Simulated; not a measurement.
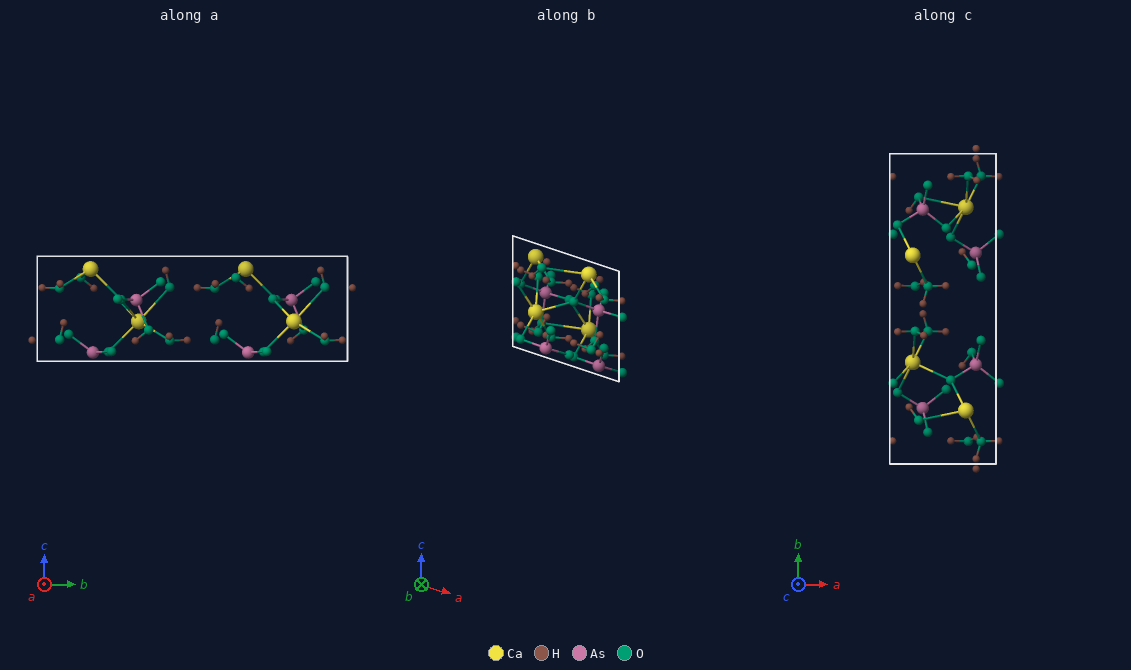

Figure: ball-and-stick view along the a axis, along the b axis and along the c axis. One conventional unit cell is framed, with atoms on its boundary repeated.

The cell is given by a = 6.24 Å, b = 17.28 Å, c = 6.16 Å, α = 90.00°, β = 108.43°, γ = 90.00°.

Sticks mark As–O up to 2.15 Å, Ca–O up to 3.15 Å, H–O up to 1.27 Å (cut-off distances).

The composition is CaAsH5O6.

Question: Which of the Bravais lattices applies?

Answer: Base-centred monoclinic.

Question: What is the coordination of As?

Answer: Four O in a distorted tetrahedral arrangement at about 1.7 to 1.8 Å.

Question: How many neighbours does H have, and of what kind?

Answer: Each H has one O at about 1.0 Å.

Question: In how many dimensions do the bonds extend?

Answer: The contacts within bonding distance build CaAsH5O6 layers parallel to (010).

The model was built from a structure listed in the Materials Project. Earlier steps of the study may have refined or changed the cell and positions. It was the input of a calculation with the program.

At this level of theory the cell isn't at rest (stretched, at -4 GPa and force components up to 1.1 eV/Å), so its distances can differ from those at equilibrium, the more so the softer the solid.

Time and hardware: the run behind this (26 atoms in its input) took 3.2 min of wall time on one thread of Arm Neoverse V2. Launch command: `dft run input.yaml --threads 1 --pin off --max-ram 2560MiB --backend cpu --events-out ev --progress --plain --runs-dir out`. The host was shared with other jobs. The program was a development build.
